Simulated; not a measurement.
System: Sn₂Pt, space group Fm-3m (No. 225).

The given structure:
```yaml
crystal:
  lattice:
    - [0.00000, 3.20408, 3.20408]
    - [3.20408, 0.00000, 3.20408]
    - [3.20408, 3.20408, 0.00000]
  atoms:
    - { symbol: Sn, position: [0.25000, 0.25000, 0.25000] }
    - { symbol: Sn, position: [0.75000, 0.75000, 0.75000] }
    - { symbol: Pt, position: [0.00000, 0.00000, 0.00000] }
```

One of the inputs:
```
crystal:
  lattice:
    - [0.0, 3.2040801368, 3.2040801368]
    - [3.2040801368, 0.0, 3.2040801368]
    - [3.2040801368, 3.2040801368, 0.0]
  atoms:
    - { symbol: Sn, position: [0.25, 0.25, 0.25] }
    - { symbol: Sn, position: [0.75, 0.75, 0.75] }
    - { symbol: Pt, position: [0.0, 0.0, 0.0] }
basis:
  ecutwfc: 420
kpoints:
  mp_grid: { grid: [12, 12, 12] }
hamiltonian:
  xc: lda
scf:
  occupations: { method: fermi_dirac, width: 0.15 }
output:
  eigenvalues: true
phonons:
  method: dfpt
  eigenvectors: true
```

Launched with:
```bash
dft run input.yaml --threads 1 --pin off --max-ram 3072MiB --backend cpu --events-out ev --progress --plain --runs-dir out
```

Computed with an electronic-structure code: mode Grüneisen parameters, minus d ln(frequency) over d ln(volume), from cells at 0.98 and 1.02 times the rest volume with shape and atoms relaxed, modes matched by rank; plane waves with PAW datasets, Γ-centred k mesh. Level: LDA, no spin polarisation.

wave cutoff 420 eV; k mesh 12×12×12; occupations Fermi–Dirac; smearing width 0.15 eV; phonon method linear response; q mesh 1×1×1.

What does the calculation give for the mode Grüneisen parameters against frequency?

They run from 2.12 to 2.52; none is negative, so every mode shown stiffens under compression.

| at | frequency (cm⁻¹) | γ |
| --- | --- | --- |
| (0 0 0) | 133.8 | 2.52 |
| (0 0 0) | 133.8 | 2.52 |
| (0 0 0) | 133.8 | 2.52 |
| (0 0 0) | 145.1 | 2.12 |
| (0 0 0) | 145.1 | 2.12 |
| (0 0 0) | 145.1 | 2.12 |

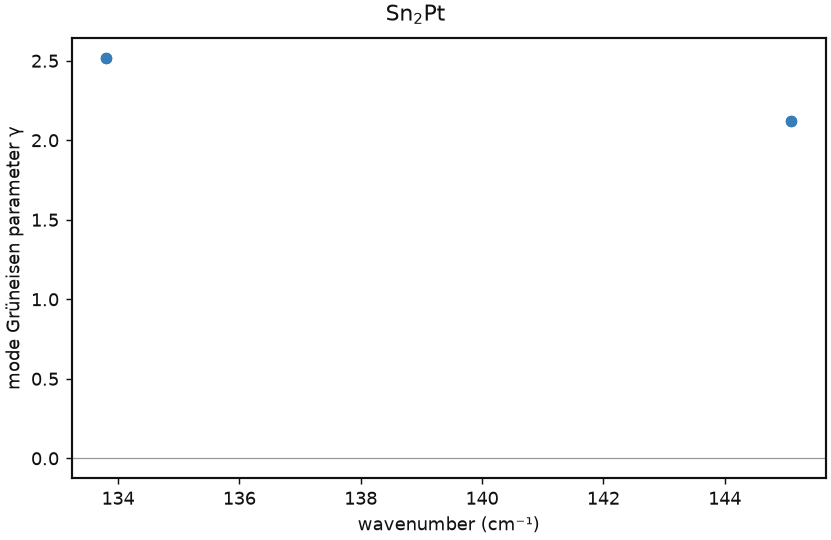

Limits of the calculation: metal sensitive to the k mesh.

Wall-clock times: LDA single point (2 runs, 3 atoms), 5.5 to 5.8 s each; LDA cell relaxation (3 atoms), 26 s; LDA phonon run (3 runs), 76 to 85 s each. They ran on one thread of Arm Neoverse V2. Each time covers all that its run computed. The hosts were shared, and the program was a development build.
